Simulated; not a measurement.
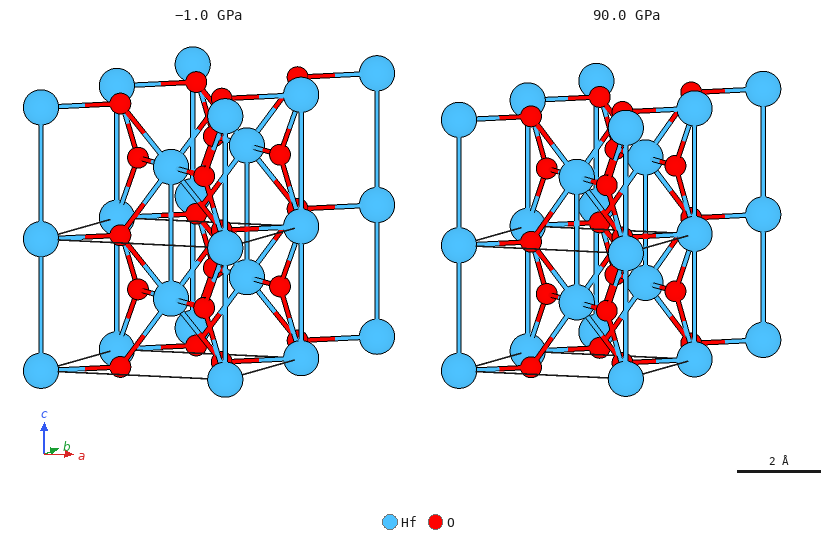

Crystalline HfO$_{2}$ (set up in P4_2/mnm), relaxed (cell and atoms) at several target pressures. The picture shows the first and the last member. The picture is a ball-and-stick view of the cell of the calculation, repeated 1 × 2 × 2 with one cell outlined, seen slightly off an axis.

Computed with an electronic-structure code: DFT r2SCAN, scalar-relativistic, plane waves, PAW. Settings: plane-wave cutoff 500 eV; k-point mesh 6 × 6 × 8; occupations gaussian; smearing width 0.02 eV; no spin polarisation; cell and atoms relaxed; force threshold 0.008 eV/Å.

| pressure (GPa) | volume (Å³/atom) | a (Å) | c (Å) | band gap (eV) |
| --- | --- | --- | --- | --- |
| −1.0 | 12.618 | 4.846 | 3.224 | 4.52 |
| 0.0 | 12.564 | 4.838 | 3.220 | 4.53 |
| 1.0 | 12.510 | 4.831 | 3.216 | 4.54 |
| 4.0 | 12.350 | 4.806 | 3.209 | 4.59 |
| 12.0 | ? | ? | ? | ? |
| 25.0 | 11.463 | 4.666 | 3.158 | 4.89 |
| 50.0 | 10.713 | 4.542 | 3.116 | 5.14 |
| 90.0 | 9.856 | 4.387 | 3.072 | 5.21 |

**Fill in the missing row.**

Murnaghan's form V = V₀(1 + B′P/B₀)^(−1/B′), with V₀ = 12.564 Å³ from the row at zero pressure, fits the other rows with B₀ = 230 GPa and B′ = 3.67 (largest miss 0.005 Å³). At 12.0 GPa it gives 12.564 × (1 + 3.67 × 12.0/230)^(−1/3.67) = 11.978 Å³ per atom. The calculation gives 11.973 Å³/atom (a = 4.747 Å, c = 3.188 Å). The estimate is 0.005 Å³/atom too high. For the gap a parabola through the rows 0.0, 1.0, 4.0 gives 4.87 eV, and the calculation 4.71 eV (semilocal gaps, lower than measured ones as a rule). From the first member to the last: Hf–Hf 3.787 → 3.462 Å, Hf–O 2.091 → 1.898 Å, Hf–Hf 3.224 → 3.072 Å.

The whole series:

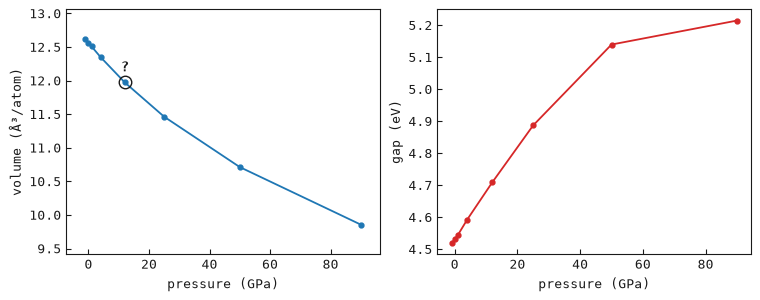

Whether another phase lies lower wasn't checked.

Time and hardware: 8 of the runs behind this (inputs of 6 atoms) needed 70 s to 3.1 min of wall time each (median 2.7 min), on 1 to 2 threads of AMD EPYC (Zen 3) or Arm Neoverse V1. For example: r2SCAN cell relaxation, 70 s on 2 threads. Launch command of the longest: `dft run input.yaml --threads 1 --pin off --max-ram 2560MiB --backend cpu --events-out ev --progress --plain --runs-dir out`. The hosts were shared, so the times are rough. The program was a development build.
